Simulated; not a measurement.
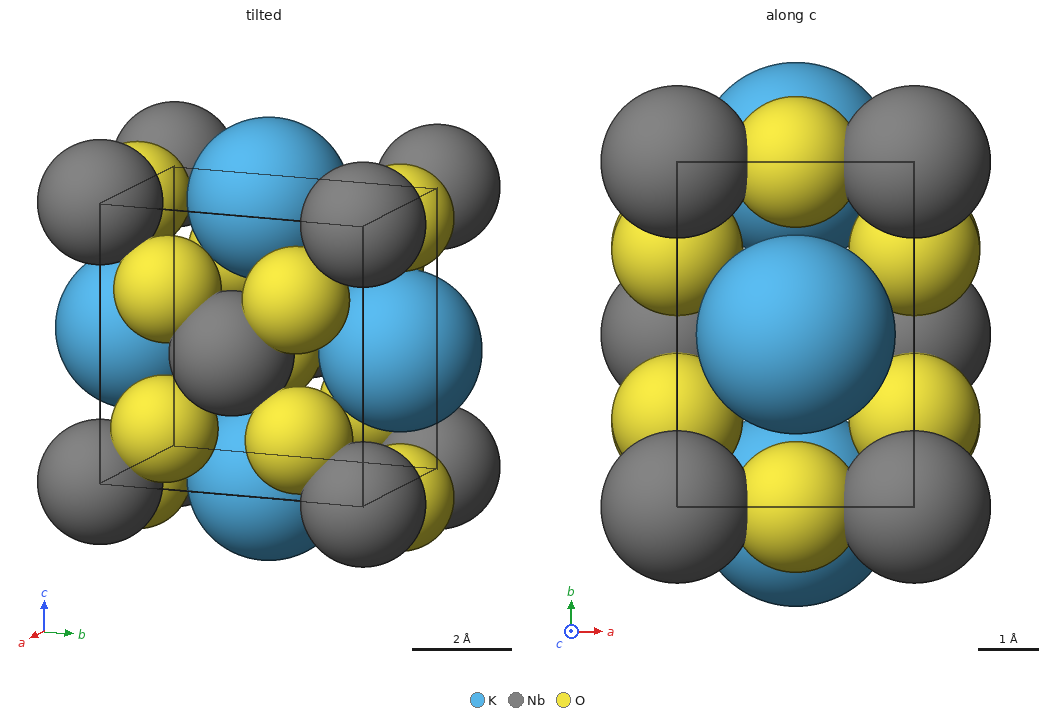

We look at a space-filling model of the crystal slightly off an axis and along the c axis. The box is the conventional unit cell; atoms on or close to its faces, edges and corners are drawn wherever they repeat.

KNbO$_{3}$, space group Amm2 (No. 38), a = 3.982 Å, b = 5.794 Å, c = 5.831 Å, α = 90.00°, β = 90.00°, γ = 90.00°. The initial geometry was a structure as deposited in the Crystallography Open Database. Earlier steps of the study may have refined or changed the cell and positions. It was run through an electronic-structure code as a DFT input.

This one geometry was computed with an electronic-structure code (DFT, plane waves, PAW) at four levels of theory: PBE with spin-orbit coupling, r2SCAN, PBE and LDA.

> Which level gives the highest pressure at this volume, and what does that say about its equilibrium volume?

Highest: PBE with spin-orbit coupling (0.0 GPa) and PBE (0.0 GPa), which points to the largest equilibrium volume. Lowest, with the smallest volume: LDA (-9.5 GPa). Levels within 0.5 GPa of each other can't be told apart.

> How does the band gap change with the level of theory?

LDA: a gap of 2.16 eV, indirect; PBE with spin-orbit coupling: a gap of 2.24 eV, indirect; PBE: a gap of 2.24 eV, indirect; r2SCAN: a gap of 2.61 eV, indirect.

> Collect the results in a table.

| level | cutoff (eV) | k-mesh of the run's cell | gap (eV) | pressure (GPa) |
| --- | --- | --- | --- | --- |
| PBE with spin-orbit coupling | 420 | 8×8×8 | 2.24 | 0.0 |
| r2SCAN | 500 | 8×8×8 | 2.61 | -4.0 |
| PBE | 420 | 8×8×8 | 2.24 | 0.0 |
| LDA | 420 | 8×8×8 | 2.16 | -9.5 |

Gaps are taken on the k-mesh, the band path or extra points of each run.

Wall times with 5 atoms in the input: PBE single point, 1.9 min; LDA single point, 1.9 min; r2SCAN single point, 2.9 min; PBE single point with spin-orbit coupling, 3.6 min. They ran on one thread (processor not recorded). The times give a sense of scale, and aren't a controlled comparison. The program was a development build.
